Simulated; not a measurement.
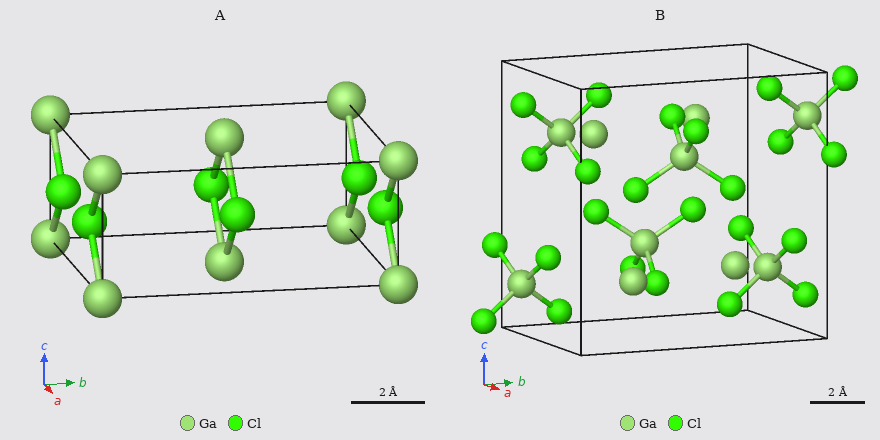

Two structures of GaCl$_{2}$, each relaxed to rest (conventional cells in solid outline, small ones repeated, not to one scale). Method: DFT PBE, scalar-relativistic, plane waves, PAW, without spin polarisation.

**Describe A and B.**

A: 6 atoms a cell on a base-centred orthorhombic lattice, Cmmm. B: 24 atoms a cell on a primitive orthorhombic lattice, Pnna.

**Which has the lower energy, and by how much?**

B is lower, by 444 meV/atom at this level of theory (energies at zero smearing). Volumes: A 34.6, B 31.7 Å³/atom.

One or both may be structure types tried for this composition rather than known phases.

Timing: of two timed runs behind this (PBE cell relaxation), the shorter needed 2.7 min of wall time and the longer 10 min, on 1 to 4 threads of Arm Neoverse V1 or Arm Neoverse V2. Shared hosts; development build.
